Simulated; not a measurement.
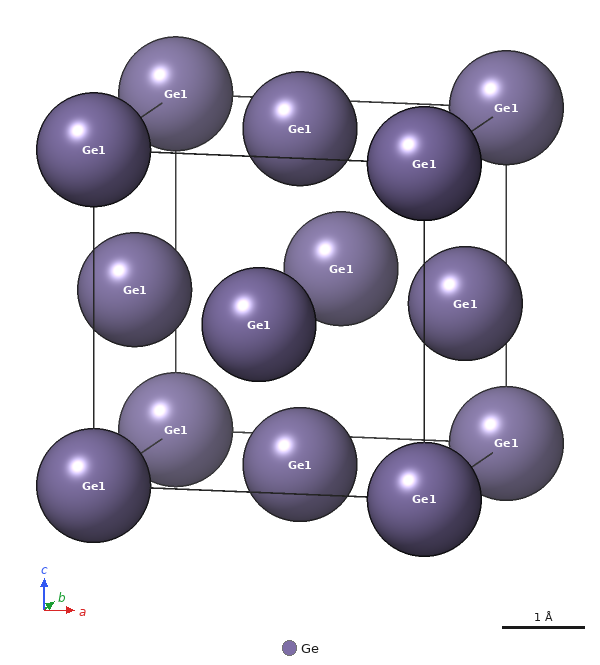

This is a symmetric starting cell of Ge. A spheres-only model of the conventional cell (4 times the calculation's cell), seen slightly off an axis. Lengths and directions refer to the drawn axes.

Level of theory: DFT PBE, scalar-relativistic, plane waves, PAW. Settings: plane-wave cutoff 420 eV; k-point mesh 16 × 16 × 16; occupations gaussian; smearing width 0.1 eV; no spin polarisation.

Now this is done to it. The cell is strained by +0.6 % along c and −0.9 % across it (volume −1.1 %), the atoms keeping their fractional coordinates. No relaxation follows. The starting cell wasn't computed here and needn't be at equilibrium, so pressure and forces aren't due to the change alone.

What does the calculation give for the changed structure?

Some distances before and after: Ge–Ge 2.968 → 2.941 to 2.964 Å. The space group (tolerance 0.01 Å) goes from Fm-3m (No. 225) to I4/mmm (No. 139). The pressure is 5.1 GPa (not all of it need come from the change, since the unchanged cell can be under pressure at this level too). The principal stresses (compression positive) are 5.6 GPa along c and 4.8 GPa across it. All forces vanish by symmetry.

Cost: the PBE single point behind this took 9.3 s of wall time on one thread (processor not recorded). Command: `dft run input.yaml --threads 1 --pin off --max-ram 1331MiB --backend cpu --events-out ev --progress --plain --runs-dir out`. The program was a development build.
